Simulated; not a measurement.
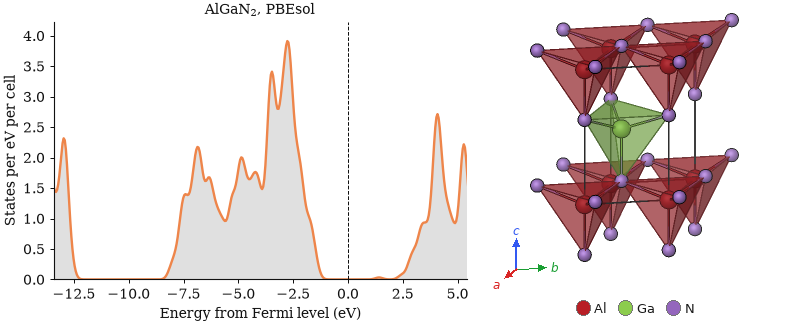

Density of states, beside the structure. Energies are counted from the Fermi level, put mid-gap where there is a gap. The curve is built from the levels of the k mesh with Gaussians 0.4 eV wide, which also blur the band edges.

This input was run:

```
crystal:
  lattice:
    - [3.1434241449, 0.0, 0.0]
    - [-1.5717120725, 2.7222851644, 0.0]
    - [0.0, 0.0, 5.0929817084]
  atoms:
    - { symbol: Al, position: [0.0, 0.0, 0.9993285621] }
    - { symbol: Ga, position: [0.6666666667, 0.3333333333, 0.497326671] }
    - { symbol: "N", position: [0.6666666667, 0.3333333333, 0.112179716] }
    - { symbol: "N", position: [0.0, 0.0, 0.627565061] }
kpoints:
  mp_grid: { grid: [6, 6, 4] }
hamiltonian:
  xc: pbesol
scf:
  occupations: { method: fixed }
  n_extra_bands: 5
output:
  forces: true
  stress: true
  eigenvalues: true
```

Command:
```bash
dft run input.yaml --threads 4 --pin off --max-ram 4608MiB --backend cpu --events-out ev --progress --plain --runs-dir out
```

### Metal or insulator, going by the density of states?

There is a gap; over the k points computed it is 2.83 eV (direct among those points).

### How wide is the upper valence band?

The upper group of valence states starts about 6.7 eV under the valence-band top (which lies at −1.4 eV on this axis), with a gap beneath it; it holds about 12 electrons a cell.

Run time: the PBEsol single point behind this (4 atoms in its input) took 1.3 s of wall time on 4 threads of Arm Neoverse N1, with a peak memory of 0.32 GiB. The host was shared with other jobs. The program was a development build.
